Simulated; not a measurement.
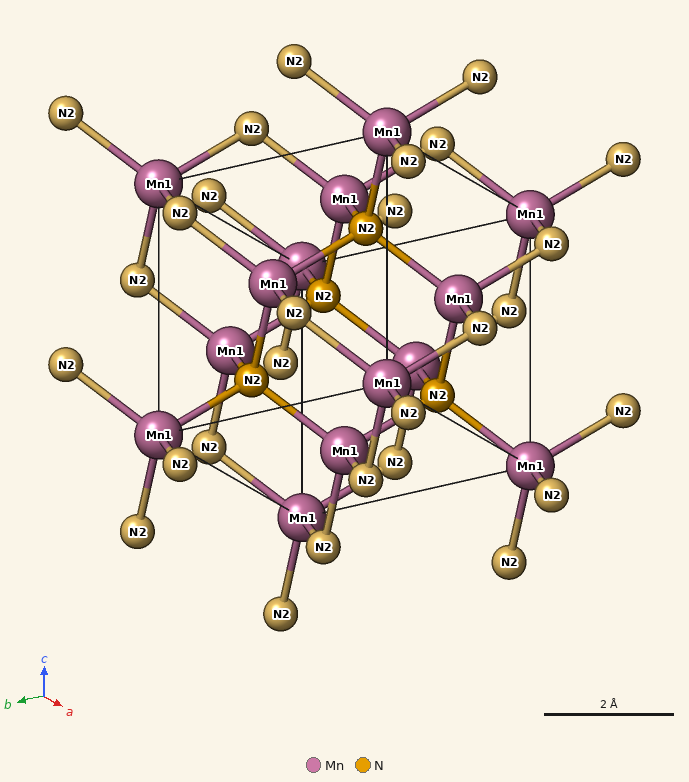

**Figure 1.** The input geometry (ball-and-stick view of the cell 4 times as large as that of the calculation, set on its symmetry axes, seen at an oblique angle; neighbours outside the cell are drawn fainter; atoms are numbered from 1 in the order of the input). Near neighbours in the crystal (not all of them lie inside the picture): Mn has 4 N at 1.82 Å; N has 4 Mn at 1.82 Å.

## Single-point calculation of MnN

The run: single-point calculation of MnN (F-43m, 2 atoms in the cell). Method and program: DFT, LDA, plane waves, PAW, no spin polarisation.

The structure derives from a Materials Project entry. Figures and captions count atoms from 1; the log counts them from 0 in places.

## The input
```yaml
crystal:
  lattice:
    - [0.0, 2.1011747007, 2.1011747007]
    - [2.1011747007, 0.0, 2.1011747007]
    - [2.1011747007, 2.1011747007, 0.0]
  atoms:
    - { symbol: Mn, position: [0.0, 0.0, 0.0] }
    - { symbol: "N", position: [0.25, 0.25, 0.25] }
kpoints:
  mp_grid: { grid: [18, 18, 18] }
hamiltonian:
  xc: lda
scf:
  occupations: { method: gaussian, width: 0.1 }
output:
  forces: true
  eigenvalues: true
  stress: true
```

Machine: 2 threads of AMD EPYC (Zen 4), 64 GiB of memory available, shared host.

Launch command:
```bash
dft run input.yaml --threads 2 --pin off --max-ram 5120MiB --backend cpu --events-out ev --progress --plain --runs-dir out
```

## Log
```
Engine: dft, x86_64-unknown-linux-gnu
Pseudopotentials: kind: paw
Pseudopotential: Mn, paw, valence charge 15, recommended cutoff 420 eV (normal), Mn.paw
Pseudopotential: N, paw, valence charge 5, recommended cutoff 420 eV (normal), N.paw
Functional definition: SPW92
  exchange = slater_x
  correlation = pw_c
Crystal: 2 atoms, lattice volume = 18.553 Å³
Basis set: ecut = 420 eV, 339 PW (Γ)
Bands: 14, of which v1, the nominal top of the filled ones, is band 10 counted from 1 (9 counted from 0)
Symmetry: 24 space group operations
Space group: F-43m (ITA 216), of the structure as read, at distance tolerance 2.6e-5 Å
k-points: 195 of 5832 (time reversal used)
Non-local potential: Mn, projectors of the file, l = 0: 3, l = 1: 2, l = 2: 3, l = 3: 1
Non-local potential: N, projectors of the file, l = 0: 2, l = 1: 2, l = 2: 1
PAW form: soft (Blöchl's): semilocal exchange-correlation on the pseudo side does not see the compensation charge
PAW frozen core: Mn, regenerated for the run's functional, and the local potential with it (the file was generated under x = pbe(κ = 0.804, μ = 0.2195149727645171), c = pbe(β = 0.06672455060314922))
PAW frozen core: N, regenerated for the run's functional, and the local potential with it (the file was generated under x = pbe(κ = 0.804, μ = 0.2195149727645171), c = pbe(β = 0.06672455060314922))
PAW one-centre angular grid: Mn, 590 points (default); XC on 64 Gauss nodes
PAW one-centre angular grid: N, 110 points (default); XC on 64 Gauss nodes
Initial density: superposition of atomic densities (neutral atoms: chi_scale 0, normalization atom), corrected by the library's trained network
Initial wavefunctions: pseudopotential atomic-orbital guess
Functional: x = slater, c = lda
SCF iter   1: F=—  HF=-4216.165184 eV  |F-HF|=—  |Δ(HF+E_count)|=         —  Δρ=2.15e-2  dr2=9.14e-2  ethr=1.77e-3  ⟨swp⟩=4.1  Hψ=12054  notcnv=0
preconditioner: auto → none  [metal: Δε(μ)=0.022 eV  Ē_g=9.484 eV  σ=0.100 eV  W_gap=0.12  n_scr=8 (ndim 8)  ℏωp=29.9 eV  f_vac=0.000  D(μ)=0.55/eV (n_scr^D=0)  sad-step TF]
SCF iter   2: F=—  HF=-4216.158385 eV  |F-HF|=—  |Δ(HF+E_count)|=   6.80e-3  Δρ=1.71e-2  dr2=5.73e-2  ethr=4.57e-4  ⟨swp⟩=1.0  Hψ=4290  notcnv=0
SCF iter   3: F=—  HF=-4216.149745 eV  |F-HF|=—  |Δ(HF+E_count)|=   8.64e-3  Δρ=2.87e-3  dr2=1.12e-3  ethr=2.87e-4  ⟨swp⟩=2.0  Hψ=3491  notcnv=0
SCF iter   4: F=—  HF=-4216.149305 eV  |F-HF|=—  |Δ(HF+E_count)|=   4.40e-4  Δρ=6.59e-4  dr2=3.04e-5  ethr=5.59e-6  ⟨swp⟩=3.0  Hψ=4919  notcnv=0
SCF iter   5: F=—  HF=-4216.149297 eV  |F-HF|=—  |Δ(HF+E_count)|=   8.02e-6  Δρ=6.11e-5  dr2=4.58e-7  ethr=1.52e-7  ⟨swp⟩=2.0  Hψ=3857  notcnv=0
SCF iter   6: F=-4216.149297 eV  HF=-4216.149297 eV  |F-HF|=5.03e-9  |Δ(HF+E_count)|=   5.30e-8  Δρ=1.10e-5  dr2=9.06e-9  ethr=5.00e-10  ⟨swp⟩=5.3  Hψ=12489  notcnv=0
SCF 1 converged in 6 iterations: F = -4216.149297 eV  dr2 = 9.06e-9
  greatest PAW one-centre occupation: 1.000 electrons in one spin orbital (limit 2), on the Mn atom at site 0 (counted from 0), in its partial waves of l = 1
```

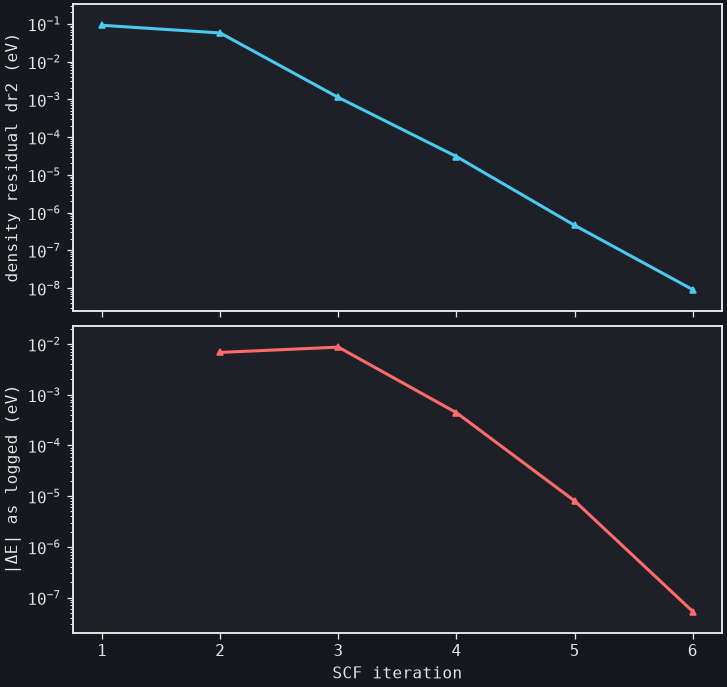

**Figure 2.** Convergence of the self-consistent field: density residual dr2 and size of the energy change against the SCF iteration. The residual falls at every step.

```
SCF converged after 6 iterations
Free energy (F): -4216.149297 eV
Harris-Foulkes:  -4216.149297 eV  (|F-HF|=5.03e-9)
Internal energy: -4216.145767 eV  (E = F + TS)
E sigma→0 (E₀):  -4216.147532 eV
Entropy (-TS):   -0.003530 eV (-1.765 meV/atom)
Fermi energy:    15.335156 eV
--- Per-component energies (eV) ---
  E_band       = -208.753568
  E_kinetic    = 440.668384
  E_local      = -2089.372485  (includes V_loc(G=0)·N_el)
  E_nonlocal   = 289.880983
  E_hartree    = 844.198284
  E_xc         = -174.079119
  E_vxc        = -223.528903  (∫ρ·V_xc dr)
  E_paw        = -1358.020141  (= ΣΔE_a)
  E_vpaw       = -314.798305  (= ΣTr[D̂ρ^β])
  E_aug_tail   = 0.000080  (compensation charges beyond the density's cutoff)
  E_ewald      = -2169.885749
  E_core_change = 0.463997  (= ΣΔE_core)
  E_smearing   = -0.003530  (= −TS)
  E_closure    = 0.000000  (closes the sum)
  Σ components = -4216.149297   (vs F -4216.149297, Δ=0.00e0)
--- Forces (eV/Å), atoms counted from 1 ---
  atom   1  Mn     0.00000000    -0.00000000     0.00000000
  atom   2  N     -0.00000000     0.00000000    -0.00000000
  max |Σ_I F_I| component: 3.70e-16 eV/Å
--- Stress (GPa, compression-positive) ---
       -7.468097      -0.000000       0.000000
       -0.000000      -7.468097      -0.000000
        0.000000      -0.000000      -7.468097
  P = ⅓ Tr σ = -7.4681 GPa (-74.681 kbar)
--- Band table (eV; the first three rows and the last of 195) ---
  k-point 0: bands = ["-63.4750", "-32.5797", "-32.5797", "-32.5797", "-1.8419", "9.2747", "9.2747", "9.2747", "14.6438", "14.6438", "19.0308", "19.9988", "19.9988", "19.9988"]
  k-point 1: bands = ["-63.4744", "-32.5850", "-32.5805", "-32.5805", "-1.7960", "9.2153", "9.2968", "9.2968", "14.6278", "14.6278", "19.1347", "19.9244", "19.9712", "19.9712"]
  k-point 2: bands = ["-63.4727", "-32.6002", "-32.5827", "-32.5827", "-1.6626", "9.0546", "9.3591", "9.3591", "14.5886", "14.5886", "19.1863", "19.8850", "19.8850", "19.9508"]
  k-point 194: bands = ["-63.4484", "-32.7135", "-32.6781", "-32.6448", "0.3013", "8.4447", "10.0634", "11.0595", "12.9771", "14.4960", "15.6642", "16.5079", "17.6953", "25.2450"]
```

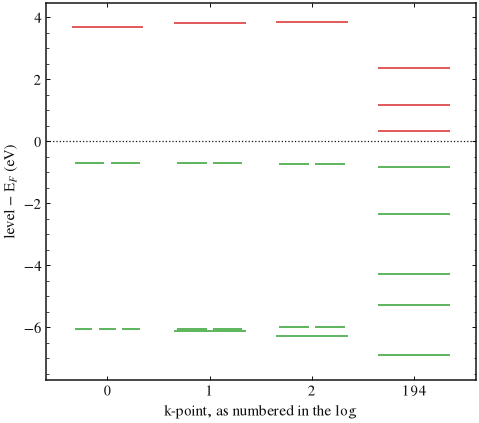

**Figure 3.** Kohn–Sham levels near the Fermi level (dotted) at the few k-points that the log prints; levels within 0.02 eV of each other stand side by side. The system is metallic on the full mesh.

## Results in brief

```tsv
quantity	value
outcome	converged
space group (tolerance 0.01 Å)	F-43m (216)
electrons treated	20
free energy	−4216.1493 eV
Fermi energy	15.335 eV
gap on the k-point mesh	none (metallic)
pressure	−7.47 GPa
largest force (length of the vector)	under 0.001 eV/Å
wall time	1.7 s (CPU time 3 s)
peak memory	0.39 GiB
```

## Remarks

Settings chosen away from the usual ones: hamiltonian.xc set to lda (from pbesol); basis.ecutwfc removed. The run has no spin polarisation, so a magnetic state may lie lower. The cell is under a tension of 7.5 GPa at this level, so it is not at its equilibrium volume.
